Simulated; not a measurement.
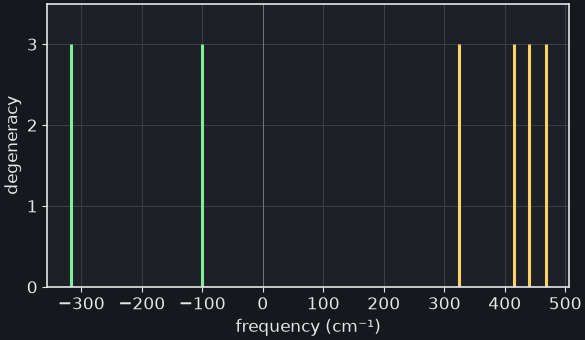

The plot gives the computed zone-centre optical phonon frequencies (the three acoustic modes are left out) for W₃N₄, space group Pm-3m (No. 221). Imaginary frequencies are drawn as negative.

Starting cell:
```xyz
7
Lattice="4.1890 0.0000 0.0000 0.0000 4.1890 0.0000 0.0000 0.0000 4.1890" Properties=species:S:1:pos:R:3 pbc="T T T"
W     2.0945    2.0945    0.0000
W     0.0000    2.0945    2.0945
W     2.0945    0.0000    2.0945
N     2.0945    2.0945    2.0945
N     2.0945    0.0000    0.0000
N     0.0000    2.0945    0.0000
N     0.0000    0.0000    2.0945
```

Computed with an electronic-structure code: harmonic phonon frequencies at the zone centre with atoms at rest in the given cell, without the long-range term of polar modes, the three translations left out, imaginary frequencies are negative; plane waves with PAW datasets, Γ-centred k mesh. Level: PBE, no spin polarisation.

- wave cutoff: 420 eV
- k mesh: 8×8×8
- occupations: Fermi–Dirac
- smearing width: 0.15 eV
- volume relative to the relaxed cell: 0.98
- phonon method: linear response

Q: Are there unstable modes?

A: Six modes are imaginary, the softest at 316.8i cm⁻¹, so the structure is dynamically unstable.

Q: Where does the highest mode lie?

A: The highest mode lies at 467.5 cm⁻¹.

Note: bands taken in; metal sensitive to the k mesh.

Timing: the PBE phonon run behind this took 54 s of wall time on 2 threads of Intel Xeon 6975P-C (Granite Rapids), with a peak memory of 1.3 GiB. Launch command: `dft run input.yaml --threads 2 --pin off --max-ram 6144MiB --backend cpu --events-out ev --progress --plain --runs-dir out`. The host was shared with other jobs. The program was a development build.
